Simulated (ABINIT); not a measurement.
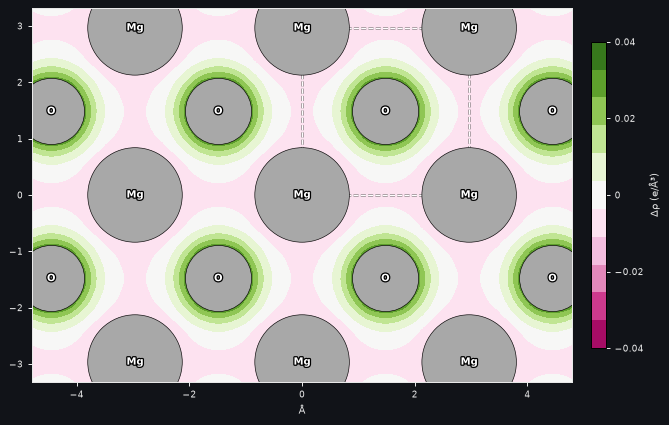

MgO. Difference of the valence pseudo-densities of two functionals at the same geometry, on the (110) plane of the calculation cell: SCAN less AM05.

Space group Fm-3m; a cell that goes back to a database of computed crystals (as listed there, or changed since), not necessarily the ambient phase.

Both computed with ABINIT (plane waves, PAW), on the same k-point mesh. Grey discs cover the atomic cores.

```
CELL_PARAMETERS angstrom
0.00000 2.09700 2.09700
2.09700 0.00000 2.09700
2.09700 2.09700 0.00000
ATOMIC_POSITIONS crystal
Mg 0.00000 0.00000 0.00000
O 0.50000 0.50000 0.50000
```

Where does the change of functional move the electrons?

Answer. Against AM05, SCAN gives less density around Mg (−0.006 e/Å³ on average at 1.0 Å from the nucleus) and more density around O (+0.014 e/Å³ on average at 0.7 Å from the nucleus).

Wall-clock times with 2 atoms in the input: AM05 band structure, 40 s; SCAN band structure, 2.4 min. They ran on one thread of Arm Neoverse V2. The times give a sense of scale, and aren't a controlled comparison. The hosts were shared with other jobs, which can slow a run.
